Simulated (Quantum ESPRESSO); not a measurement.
**Energy of PtTe2 along an even scaling of the cell**

System: PtTe2 (3 atoms in the cell).
Method: Kohn-Sham DFT of a periodic cell, PBEsol, GBRV 1.5 PBEsol, no spin polarisation (Quantum ESPRESSO 7.5).

The 7 runs differ only in the geometry, by an even scaling of the cell at fixed fractional positions. The structure derives from an entry of the Crystallography Open Database.

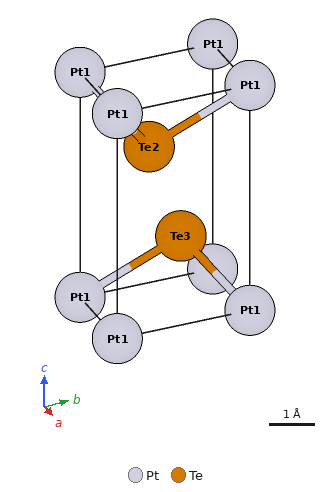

Figure 1. The structure of run 4 (ball-and-stick view of the cell of the calculation, seen slightly off an axis; atoms are numbered from 1 in the order of the input). An atom can appear more than once, as a periodic image.

## Input of run 4
```
&CONTROL
  calculation = 'scf'
  prefix = 'pwscf'
  outdir = './tmp'
  pseudo_dir = './pseudo'
  tstress = .true.
  disk_io = 'nowf'
/
&SYSTEM
  ibrav = 0
  nat = 3
  ntyp = 2
  ecutwfc = 45
  ecutrho = 360
  nbnd = 21
  occupations = 'smearing'
  smearing = 'fd'
  degauss = 0.00367493
/
&ELECTRONS
  conv_thr = 6d-10
  electron_maxstep = 120
  mixing_beta = 0.5
/
ATOMIC_SPECIES
Pt   195.0840 pt_pbesol_v1.4.uspp.F.UPF
Te   127.6000 te_pbesol_v1.uspp.F.UPF
CELL_PARAMETERS angstrom
   4.0100000000    0.0000000000    0.0000000000
  -2.0050000000    3.4727618692    0.0000000000
   0.0000000000    0.0000000000    5.2010000000
ATOMIC_POSITIONS crystal
Pt     0.0000000000    0.0000000000    0.0000000000
Te     0.6666666667    0.3333333333    0.7500000000
Te     0.3333333333    0.6666666667    0.2500000000
K_POINTS automatic
8 8 5 0 0 0
```

Command:
```bash
OMP_NUM_THREADS=1 mpirun -n 2 pw.x -nk 2 -in pw.in > pw.out
```

Run 5 differs from it as follows:
```diff
-   4.0100000000    0.0000000000    0.0000000000
-  -2.0050000000    3.4727618692    0.0000000000
-   0.0000000000    0.0000000000    5.2010000000
+   4.0365570653    0.0000000000    0.0000000000
+  -2.0182785327    3.4957609624    0.0000000000
+   0.0000000000    0.0000000000    5.2354447124
```

## Results, with one run withheld

```csv
run,volume per atom (Å³),"free energy per atom, from the lowest run given (meV)",pressure (GPa)
1,22.694,105.61,14.65
2,23.177,66.45,11.13
3,23.660,37.35,7.98
4,24.143,17.19,5.18
5,24.626,?,?
6,25.108,0.00,0.45
7,25.591,1.33,−1.53
```

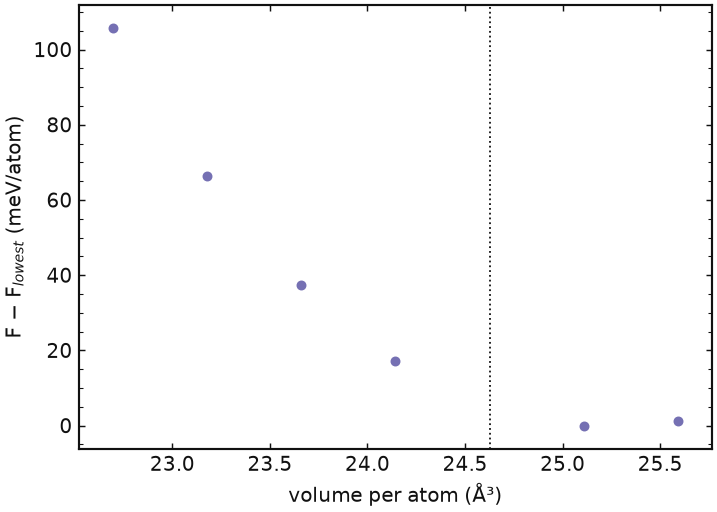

Figure 2. Free energy per atom of the runs given; the dotted line marks run 5.

Fit the runs given and predict run 5.

A cubic polynomial in V^(−2/3) (the Birch–Murnaghan form), fitted to the 6 runs given, misses them by at most 0.01 meV per atom. With x = V^(−2/3) − 0.12010 Å⁻², it reads F = 21.296 + 11161 x + 1.4673e+06 x² + 5.4951e+06 x³ (meV per atom). At run 5 it gives 5.03 meV per atom, and the run itself gives 5.04. The slope of the fit gives a pressure −dF/dV of 2.81 GPa there, and the run prints 2.68 GPa. The two needn't agree exactly: the fit is approximate, and the printed stress is taken on a finite basis. The fit has its minimum at 25.242 Å³ per atom, where V d²F/dV² gives 107 GPa. Cell shape and fractional positions are held, so this is the stiffness under even scaling; the relaxed bulk modulus wasn't computed and can be far lower in a crystal of layers, chains or molecules like this one.

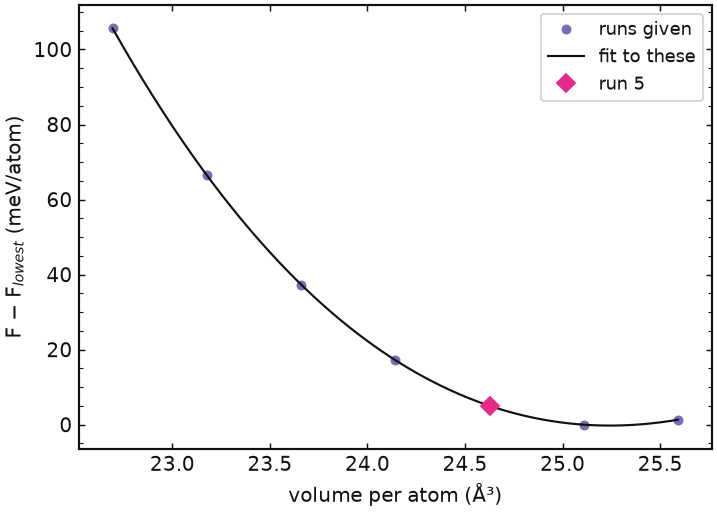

Figure 3. The fit and the withheld run.

## Some lines of the output (run 5)
```
[...]
     total energy              =    -263.19133381 Ry
     total energy              =    -263.48495176 Ry
     total energy              =    -263.50090700 Ry
     total energy              =    -263.50095306 Ry
     total energy              =    -263.50114461 Ry
     total energy              =    -263.50117718 Ry
     total energy              =    -263.50117867 Ry
     total energy              =    -263.50117910 Ry
     total energy              =    -263.50117912 Ry
     the Fermi energy is    10.9546 ev
!    total energy              =    -263.50117912 Ry
     The total energy is F=E-TS. E is the sum of the following terms:
     Computing stress (Cartesian axis) and pressure
          total   stress  (Ry/bohr**3)                   (kbar)     P=       26.80
```

Notes on the run: negative rho. Spin–orbit coupling is left out, which matters for Pt.

Run times: 7 timed runs behind this (PBEsol single point; inputs of 3 atoms) took 35 to 49 s of wall time each (median 48 s), on 2 MPI ranks of Arm Neoverse N1. The hosts were shared with other jobs.
